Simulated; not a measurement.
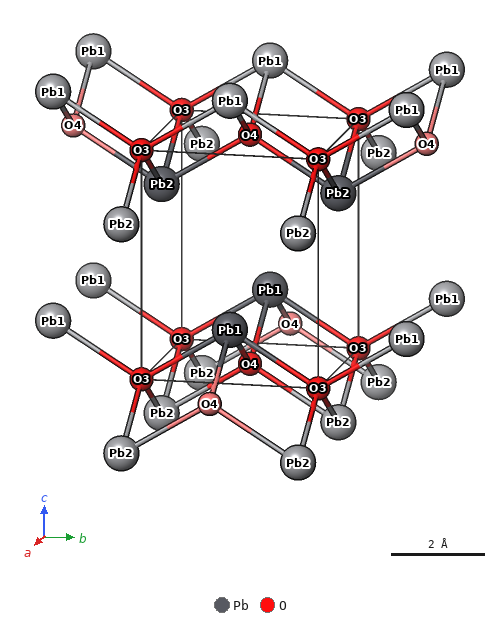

The input geometry (ball-and-stick view of the cell of the calculation, seen slightly off an axis; neighbours outside the cell are drawn fainter; atoms are numbered from 1 in the order of the input). Near neighbours in the crystal (not all of them lie inside the picture): Pb has 4 O at 2.30 Å; O has 4 Pb at 2.30 Å.

## PbO: band-structure calculation

System: PbO (P4/nmm, 4 atoms in the cell).
Method: DFT, PBE, plane waves, PAW, no spin polarisation.

The structure derives from an entry of the Crystallography Open Database. The geometry comes from this level: r2scan-rvv10 (a point of a series of strains). It belongs to a series of runs on one base structure; here: epitaxial_xy strain -1.2%. Figures and captions count atoms from 1; the log counts them from 0 in places.

Input file
```yaml
crystal:
  lattice:
    - [3.9306488567, 0.0, 0.0]
    - [0.0, 3.9306488567, 0.0]
    - [0.0, 0.0, 5.1020935436]
  atoms:
    - { symbol: Pb, position: [0.0, 0.5, 0.235727136] }
    - { symbol: Pb, position: [0.5, 0.0, 0.764272864] }
    - { symbol: O, position: [0.0, 0.0, 0.0] }
    - { symbol: O, position: [0.5, 0.5, 0.0] }
kpoints:
  mp_grid: { grid: [6, 6, 6] }
  band_path:
    path:
      - [0.0, 0.0, 0.0]
      - [0.0, 0.5, 0.0]
      - [0.5, 0.5, 0.0]
      - [0.0, 0.0, 0.5]
      - [0.0, 0.5, 0.5]
      - [0.5, 0.5, 0.5]
      - [-0.041667, -0.03125, 0.0]
    npoints: 1
hamiltonian:
  xc: pbe
scf:
  occupations: { method: fermi_dirac, width: 0.02 }
  n_extra_bands: 5
output:
  forces: true
  stress: true
  eigenvalues: true
  write_density: true
  write_potential: true
  elf: true
  volumetric_format: npy
```

Launch command:
```bash
dft run input.yaml --threads 4 --pin off --max-ram 5529MiB --backend cpu --events-out ev --progress --plain --runs-dir out
```

Log
```
scf.n_extra_bands = 5 over 20 filled bands (N_el = 40.0): the run solves 25 bands
Engine: dft, aarch64-unknown-linux-gnu
Pseudopotentials: kind: paw
Pseudopotential: Pb, paw, valence charge 14, recommended cutoff 420 eV (normal), Pb.paw
Pseudopotential: O, paw, valence charge 6, recommended cutoff 420 eV (normal), O.paw
Functional definition: PBE
  parameter kappa = 0.804
  parameter beta = 0.06672455060314922
  exchange = pbe_x(kappa = kappa, mu = beta*pi^2/3)
  correlation = pbe_c(beta = beta)
Crystal: 4 atoms, lattice volume = 78.827 Å³
Basis set: ecut = 420 eV, 1561 PW (Γ), exchange–correlation on 54×54×72 points (8 copies of the dense FFT grid, shifted against one another)
Bands: 25, of which v1, the nominal top of the filled ones, is band 20 counted from 1 (19 counted from 0)
Symmetry: 16 space group operations
Space group: P4/nmm (ITA 129), of the structure as read, at distance tolerance 4.3e-5 Å
k-points: 40 of 216
Non-local potential: Pb, projectors of the file, l = 0: 2, l = 1: 2, l = 2: 2, l = 3: 2
Non-local potential: O, projectors of the file, l = 0: 2, l = 1: 2, l = 2: 1
PAW form: soft (Blöchl's): semilocal exchange-correlation on the pseudo side does not see the compensation charge
PAW one-centre angular grid: Pb, 590 points (default); XC on 64 Gauss nodes
PAW one-centre angular grid: O, 110 points (default); XC on 64 Gauss nodes
Initial density: superposition of atomic densities (neutral atoms: chi_scale 0, normalization atom), corrected by the library's trained network
Initial wavefunctions: pseudopotential atomic-orbital guess
Functional: x = pbe(κ = 0.804, μ = 0.2195149727645171), c = pbe(β = 0.06672455060314922)
SCF iter   1: F=—  HF=-24947.017381 eV  |F-HF|=—  |Δ(HF+E_count)|=         —  Δρ=1.66e-3  dr2=1.77e-3  ethr=1.77e-3  ⟨swp⟩=6.8  Hψ=4689  notcnv=0
preconditioner: auto → Resta (q_TF=auto, 2.437 Å⁻¹)  ε∞=3.7  [insulator: Δε(μ)=1.136 eV  Ē_g=15.972 eV  σ=0.020 eV  W_gap=1.00  n_scr=18 (ndim 8)  ℏωp=26.5 eV  f_vac=0.038  D(μ)=0.00/eV (n_scr^D=0)  ε∞_Penn≈3.7]
SCF iter   2: F=—  HF=-24947.018634 eV  |F-HF|=—  |Δ(HF+E_count)|=   1.25e-3  Δρ=7.88e-4  dr2=2.64e-4  ethr=4.42e-6  ⟨swp⟩=2.6  Hψ=2315  notcnv=0  defer=38
SCF iter   3: F=—  HF=-24947.018803 eV  |F-HF|=—  |Δ(HF+E_count)|=   1.68e-4  Δρ=2.85e-4  dr2=4.44e-5  ethr=6.60e-7  ⟨swp⟩=2.1  Hψ=1576  notcnv=0  defer=38
SCF iter   4: F=—  HF=-24947.018782 eV  |F-HF|=—  |Δ(HF+E_count)|=   2.09e-5  Δρ=1.20e-4  dr2=8.11e-6  ethr=1.11e-7  ⟨swp⟩=2.0  Hψ=1291  notcnv=0  defer=38
SCF iter   5: F=—  HF=-24947.018785 eV  |F-HF|=—  |Δ(HF+E_count)|=   3.20e-6  Δρ=2.40e-5  dr2=5.01e-7  ethr=2.03e-8  ⟨swp⟩=2.0  Hψ=1277  notcnv=0  defer=38
SCF iter   6: F=-24947.018785 eV  HF=-24947.018785 eV  |F-HF|=5.00e-8  |Δ(HF+E_count)|=   5.26e-7  Δρ=6.77e-6  dr2=4.75e-8  ethr=2.50e-10  ⟨swp⟩=14.1  Hψ=8186  notcnv=0
SCF 1 converged in 6 iterations: F = -24947.018785 eV  dr2 = 4.75e-8
  greatest PAW one-centre occupation: 0.983 electrons in one spin orbital (limit 2), on the Pb atom at site 1 (counted from 0), in its partial waves of l = 2
```

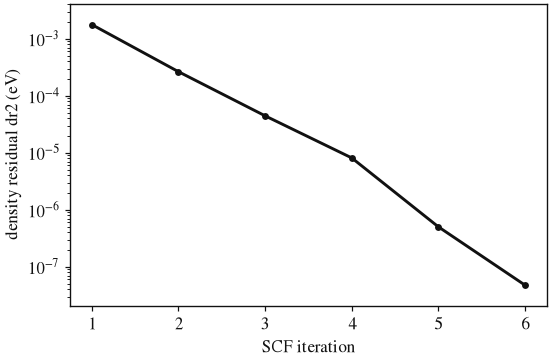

Convergence of the self-consistent field: density residual dr2 against the SCF iteration. The residual falls at every step.

```
NSCF: frozen V_eff on 7 k-points
SCF converged after 6 iterations
Free energy (F): -24947.018785 eV
Harris-Foulkes:  -24947.018785 eV  (|F-HF|=5.00e-8)
Internal energy: -24947.018785 eV  (E = F + TS)
E sigma→0 (E₀):  -24947.018785 eV
Fermi energy:    9.332267 eV
--- Per-component energies (eV) ---
  E_band       = -99.170674
  E_kinetic    = 929.970089
  E_local      = -3137.119762  (includes V_loc(G=0)·N_el)
  E_nonlocal   = 798.593167
  E_hartree    = 1253.464027
  E_xc         = -589.013591
  E_vxc        = -453.214171  (∫ρ·V_xc dr)
  E_paw        = -21129.730571  (= ΣΔE_a)
  E_vpaw       = -744.323249  (= ΣTr[D̂ρ^β])
  E_aug_tail   = 0.004837  (compensation charges beyond the density's cutoff)
  E_ewald      = -3073.186981
  E_smearing   = -0.000000  (= −TS)
  E_closure    = 0.000000  (closes the sum)
  Σ components = -24947.018785   (vs F -24947.018785, Δ=0.00e0)
--- Forces (eV/Å), atoms counted from 1 ---
  atom   1  Pb     0.00000000     0.00000000     0.38093708
  atom   2  Pb     0.00000000     0.00000000    -0.38093708
  atom   3  O      0.00000000     0.00000000    -0.00000000
  atom   4  O      0.00000000     0.00000000    -0.00000000
  max |Σ_I F_I| component: 1.11e-16 eV/Å
--- Stress (GPa, compression-positive) ---
        6.349706       0.000000       0.000000
        0.000000       6.349706       0.000000
        0.000000       0.000000       3.974504
  P = ⅓ Tr σ = 5.5580 GPa (55.580 kbar)
--- Band table (eV; the first three rows and the last of 40) ---
  k-point 0: bands = ["-9.8579", "-9.2472", "-7.3566", "-7.3566", "-7.3010", "-7.2865", "-7.1952", "-7.1219", "-7.1204", "-7.1204", "-7.1008", "-5.7424", "1.3320", "1.9854", "4.3675", "4.3675", "6.9220", "7.0422", "7.0422", "8.7668", "11.1340", "14.1423", "14.4317", "14.4317", "15.2735"]
  k-point 1: bands = ["-9.8524", "-9.2437", "-7.3458", "-7.3458", "-7.3087", "-7.2765", "-7.1901", "-7.1332", "-7.1332", "-7.1260", "-7.1060", "-5.7387", "0.7181", "2.7857", "4.4019", "4.4019", "6.9148", "7.0359", "7.0359", "8.5548", "10.9719", "13.7333", "13.7333", "14.0669", "16.0891"]
  k-point 2: bands = ["-9.8413", "-9.2367", "-7.3242", "-7.3190", "-7.3190", "-7.2541", "-7.1771", "-7.1641", "-7.1641", "-7.1364", "-7.1190", "-5.7314", "0.1579", "3.8159", "4.4736", "4.4736", "6.8999", "7.0223", "7.0223", "7.9698", "10.8459", "13.0490", "13.0490", "13.4949", "16.7781"]
  k-point 39: bands = ["-9.4542", "-9.4542", "-7.2345", "-7.2345", "-7.1831", "-7.1831", "-7.1623", "-7.1623", "-7.1332", "-7.1332", "-6.2231", "-6.2231", "0.4804", "0.4804", "4.6992", "4.6992", "6.4335", "6.4335", "7.6592", "7.6592", "12.0997", "12.0997", "13.3477", "13.3477", "14.5511"]
```

File bands.tsv
```
# k_distance	band_0	band_1	band_2	band_3	band_4	band_5	band_6	band_7	band_8	band_9	band_10	band_11	band_12	band_13	band_14	band_15	band_16	band_17	band_18	band_19	band_20	band_21	band_22	band_23	band_24
# fermi_ev = 9.332267
# lock_threshold_ev = 1e-6
# [0, 0, 0] at k_distance = 0.000000
# [0, 0.5, 0] at k_distance = 0.799255
# [0.5, 0.5, 0] at k_distance = 1.598511
# [0, 0, 0.5] at k_distance = 2.885663
# [0, 0.5, 0.5] at k_distance = 3.684919
# [0.5, 0.5, 0.5] at k_distance = 4.484174
# [-0.041667, -0.03125, 0] at k_distance = 5.844326
# levels_relative_to = fermi_ev
# free_energy_ev = -24947.018785
# largest_residual_norms_ev = 6.161e-4 5.106e-4 2.331e-4 2.656e-4 2.576e-4 2.825e-4 2.842e-4 2.818e-4 2.243e-4 2.839e-4 4.245e-4 4.828e-4 6.518e-4 1.229e-3 1.417e-3 1.615e-3 1.308e-3 1.569e-3 1.751e-3 1.855e-3 1.929e-3 1.910e-3 2.174e-3 2.725e-3 2.905e-3
0.000000	-19.190167	-18.579479	-16.688883	-16.688883	-16.633271	-16.618802	-16.527442	-16.454208	-16.452634	-16.452634	-16.433051	-15.074623	-8.000305	-7.346895	-4.964808	-4.964808	-2.410269	-2.290033	-2.290033	-0.565481	1.801779	4.810011	5.099410	5.099410	5.941239
0.799255	-18.816281	-18.816281	-16.599300	-16.599300	-16.597430	-16.597430	-16.481864	-16.481864	-16.479659	-16.479659	-15.778448	-15.778448	-7.889927	-7.889927	-3.962032	-3.962032	-3.672434	-3.672434	-2.388436	-2.388436	2.728917	2.728917	6.000661	6.000661	6.176303
1.598511	-18.788471	-18.788471	-16.604806	-16.604806	-16.494754	-16.494754	-16.436098	-16.436098	-16.422807	-16.422807	-15.673144	-15.673144	-8.918636	-8.918636	-4.217752	-4.217752	-2.383082	-2.383082	-1.671641	-1.671641	0.575080	0.575080	4.600862	4.600862	7.093780
2.885663	-19.168006	-18.565417	-16.664203	-16.632770	-16.632770	-16.572985	-16.516910	-16.516910	-16.499971	-16.475908	-16.460802	-15.060007	-9.373565	-4.992403	-4.821858	-4.821858	-2.440259	-2.317501	-2.317501	-1.764931	1.524723	3.466900	3.466900	3.833032	8.080492
3.684919	-18.825703	-18.825703	-16.649975	-16.649975	-16.590772	-16.590772	-16.456881	-16.456881	-16.430438	-16.430438	-15.764923	-15.764923	-8.007332	-8.007332	-4.381137	-4.381137	-3.645063	-3.645063	-1.712692	-1.712692	2.398829	2.398829	5.831679	5.831679	6.781540
4.484174	-18.786462	-18.786462	-16.566728	-16.566728	-16.515389	-16.515389	-16.494600	-16.494600	-16.465448	-16.465448	-15.555338	-15.555338	-8.851842	-8.851842	-4.633065	-4.633065	-2.898734	-2.898734	-1.673104	-1.673104	2.767389	2.767389	4.015391	4.015391	5.218825
5.844326	-19.183729	-18.581826	-16.688856	-16.686172	-16.631534	-16.616658	-16.528486	-16.461166	-16.452303	-16.439914	-16.434292	-15.081014	-8.010030	-7.343063	-4.973286	-4.933916	-2.475040	-2.365097	-2.248717	-0.564789	1.886374	4.698842	4.956510	5.157519	5.813235
```

File rho_z.tsv
```
# z_ang	rho[e/angstrom^3]
# format = dft-planar-average/11
# lattice	3.930648857	0.000000000	0.000000000
# lattice	0.000000000	3.930648857	0.000000000
# lattice	0.000000000	0.000000000	5.102093544
# sites	4
# site	82	0.000000000	1.965324428	1.202701899
# site	82	1.965324428	0.000000000	3.899391645
# site	8	0.000000000	0.000000000	0.000000000
# site	8	1.965324428	1.965324428	0.000000000
0.000000	9.701230e-1
0.141725	9.172934e-1
0.283450	7.821151e-1
0.425174	6.322907e-1
0.566899	5.450912e-1
0.708624	5.477599e-1
0.850349	6.126785e-1
0.992074	6.955870e-1
1.133799	7.485258e-1
1.275523	7.353488e-1
1.417248	6.528075e-1
1.558973	5.277446e-1
1.700698	3.950651e-1
1.842423	2.801833e-1
1.984147	1.954158e-1
2.125872	1.404241e-1
2.267597	1.077380e-1
2.409322	9.031118e-2
2.551047	8.488904e-2
2.692772	9.031118e-2
2.834496	1.077380e-1
2.976221	1.404241e-1
3.117946	1.954158e-1
3.259671	2.801833e-1
3.401396	3.950651e-1
3.543121	5.277446e-1
3.684845	6.528075e-1
3.826570	7.353488e-1
3.968295	7.485258e-1
4.110020	6.955870e-1
4.251745	6.126785e-1
4.393469	5.477599e-1
4.535194	5.450912e-1
4.676919	6.322907e-1
4.818644	7.821151e-1
4.960369	9.172934e-1
```

File v_z.tsv
```
# z_ang	v_es[eV]	v_tot[eV]
# format = dft-planar-average/11
# xc	pbe
# density_cutoff_ev	1680
# datasets	Pb=:simpson_from_first_knot:soft	O=:simpson_from_first_knot:soft
# lattice	3.930648857	0.000000000	0.000000000
# lattice	0.000000000	3.930648857	0.000000000
# lattice	0.000000000	0.000000000	5.102093544
# sites	4
# site	82	0.000000000	1.965324428	1.202701899
# site	82	1.965324428	0.000000000	3.899391645
# site	8	0.000000000	0.000000000	0.000000000
# site	8	1.965324428	1.965324428	0.000000000
0.000000	2.339465e0	-1.015461e1
0.141725	2.572983e0	-9.846909e0
0.283450	2.954211e0	-9.247182e0
0.425174	3.165048e0	-8.697020e0
0.566899	3.515261e0	-7.956060e0
0.708624	3.663447e0	-7.463709e0
0.850349	3.167474e0	-7.699605e0
0.992074	2.764274e0	-7.879555e0
1.133799	2.554238e0	-7.844131e0
1.275523	2.490117e0	-7.620552e0
1.417248	2.624615e0	-7.141909e0
1.558973	3.070815e0	-6.259968e0
1.700698	3.964649e0	-4.847182e0
1.842423	5.377786e0	-2.890929e0
1.984147	7.169264e0	-6.143632e-1
2.125872	8.897721e0	1.504497e0
2.267597	1.004269e1	2.941996e0
2.409322	1.053974e1	3.610769e0
2.551047	1.067639e1	3.801522e0
2.692772	1.053974e1	3.610769e0
2.834496	1.004269e1	2.941996e0
2.976221	8.897721e0	1.504497e0
3.117946	7.169264e0	-6.143632e-1
3.259671	5.377786e0	-2.890929e0
3.401396	3.964649e0	-4.847182e0
3.543121	3.070815e0	-6.259968e0
3.684845	2.624615e0	-7.141909e0
3.826570	2.490117e0	-7.620552e0
3.968295	2.554238e0	-7.844131e0
4.110020	2.764274e0	-7.879555e0
4.251745	3.167474e0	-7.699605e0
4.393469	3.663447e0	-7.463709e0
4.535194	3.515261e0	-7.956060e0
4.676919	3.165048e0	-8.697020e0
4.818644	2.954211e0	-9.247182e0
4.960369	2.572983e0	-9.846909e0
```

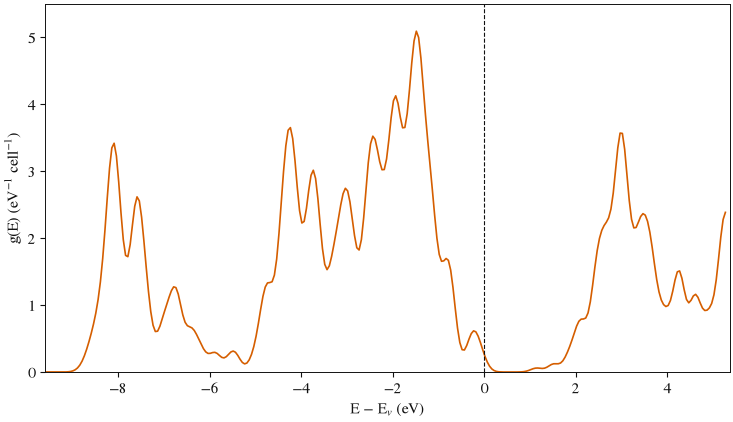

Density of states (the curve is built from the levels of the k mesh with Gaussians 0.3 eV wide, which also blur the band edges), with energies from the valence-band top. There is a gap of 1.14 eV on the k-point mesh. Small ripples come from the finite k-point mesh.

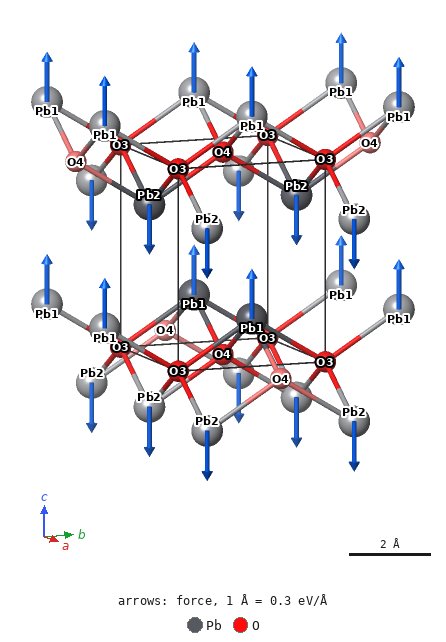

Forces on the atoms as blue arrows (ball-and-stick view of the cell of the calculation, seen slightly off an axis; neighbours outside the cell are drawn fainter; atoms are numbered from 1 in the order of the input). The largest act on Pb1, Pb2 (0.38 eV/Å). The geometry is not a stationary point of this energy.

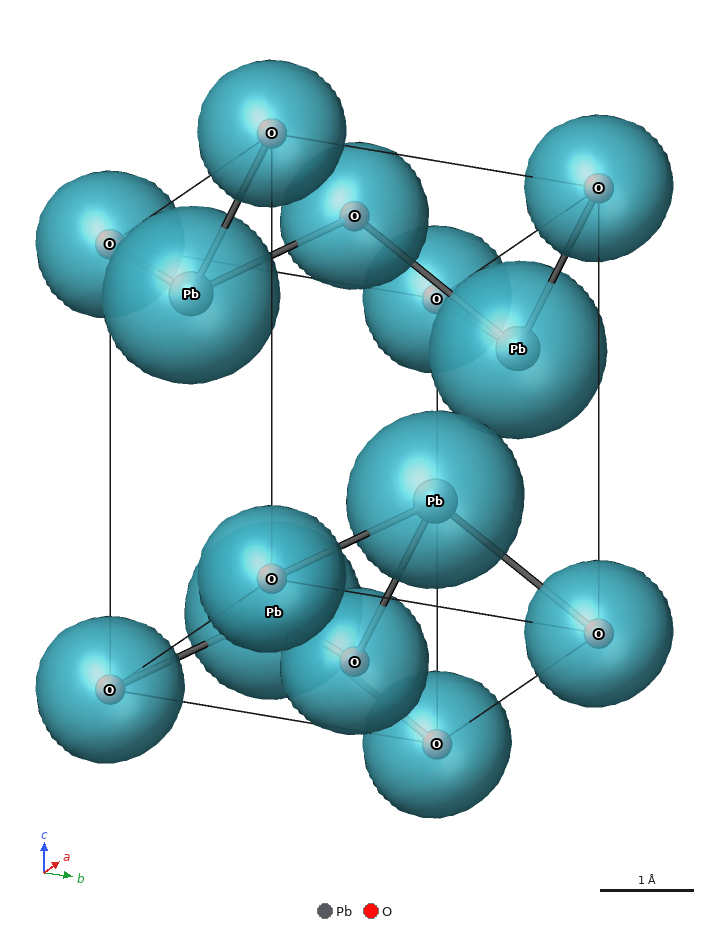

Isosurface of the valence pseudo-density at 0.8 e/Å³ (cyan), seen at an oblique angle. Sticks mark near contacts. The outline is the cell set on symmetry axes. At this value the density breaks into separate islands; it holds about 70 % of the electrons treated as valence (semicore included). It is pinched off along the Pb–O (2.30 Å) contacts. On the grid the lowest density along these lines, outside the cores, is 0.46 e/Å³ (Pb–O, 2.30 Å). In a PAW calculation such maps are meaningful between the atoms, not at the nuclei.

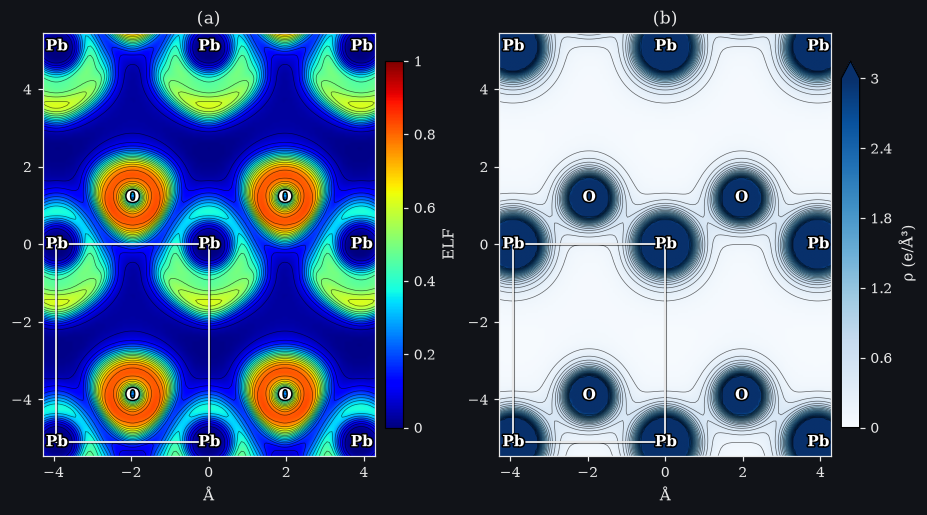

(a) electron localisation function; (b) valence charge density (pseudo) on the (100) plane of the conventional cell. Atoms in the plane: Pb and O. Pb–O (2.30 Å): ρ at the midpoint is about 0.47 e/Å³; the ELF peaks at about 0.85 in the valence shell of O, 0.6 Å from its nucleus, and drops to about 0.20 between the two atoms. Away from the nuclei the density in this plane falls to 0.01 e/Å³ at its lowest.

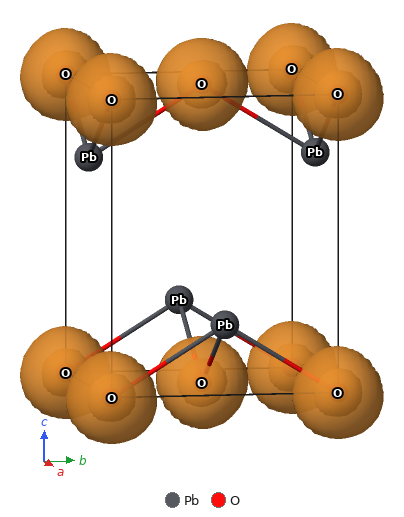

Isosurface of the electron localisation function at 0.75 (orange), seen slightly off an axis. Core shells and regions of very low density are left out. Sticks mark near contacts. The outline is the cell set on symmetry axes. Along the contacts the grid gives the following. Pb–O (2.30 Å): the ELF peaks at about 0.85 in the valence shell of O, 0.6 Å from its nucleus, and drops to about 0.20 between the two atoms.

Key numbers

- outcome: converged
- space group (tolerance 0.01 Å): P4/nmm (129)
- electrons treated: 40
- free energy: −24947.0188 eV
- Fermi energy: 9.332 eV
- gap on the k-point mesh: 1.14 eV
- pressure: 5.56 GPa
- largest force (length of the vector): 0.381 eV/Å
- hardware: 4 threads of Arm Neoverse V2, 24 GiB of memory available, shared host
- wall time: 1.5 s (CPU time 5.2 s)
- peak memory: 0.39 GiB

Spin–orbit coupling is left out, which matters for Pb. The cell is under a pressure of 5.6 GPa at this level, so it is not at its volume of zero pressure.
